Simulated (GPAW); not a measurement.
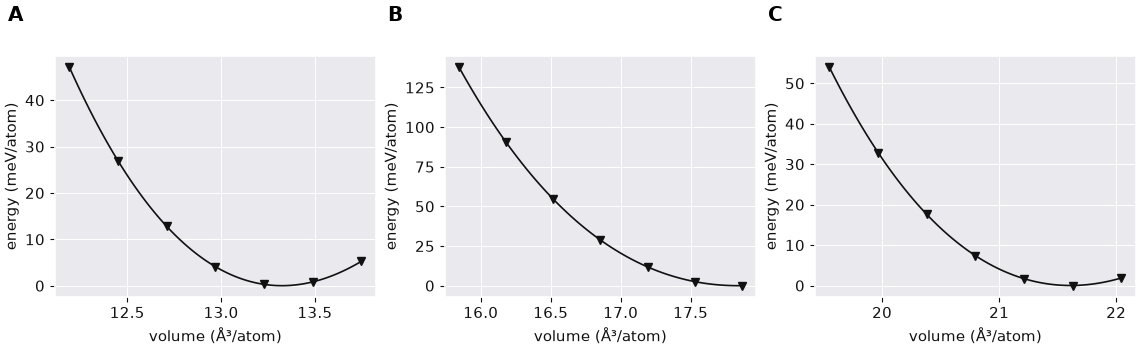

Each panel shows the energy against volume for one of these solids: Au, Fm-3m (No. 225); BaO, Fm-3m (No. 225); CdO, Fm-3m (No. 225).

Method: PAW DFT in plane waves, on a grid or in atomic orbitals, no spin polarisation; energies at scaled volumes of the given cell, shape and fractions fixed, counted from the fit's minimum, third-order Birch-Murnaghan fit (GPAW 26.7.0). Level: BLYP with D3(BJ).

Question: Match the panels to the solids.

Answer: A is CdO (energy from 0.30 meV/atom to 47.17 meV/atom, V0 13.32 Å³/atom, B0 133 GPa); B is Au (energy from 0 meV/atom to 138 meV/atom, V0 17.84 Å³/atom, B0 149 GPa); C is BaO (energy from −0.03 meV/atom to 54.05 meV/atom, V0 21.61 Å³/atom, B0 71.4 GPa).

For Au, limits of the calculation: the fit and the printed pressures may not fully agree, or the minimum may lie near the end of the range; spin-orbit coupling left out, heavy elements.

Timing: 3 timed runs behind this (BLYP+D3(BJ) equation of state) needed 41 s to 2.6 min of wall time each, on one thread of AMD EPYC 9R14 (Zen 4) or Intel Xeon Platinum 8375C (Ice Lake). The hosts were shared with other jobs, which can slow a run.
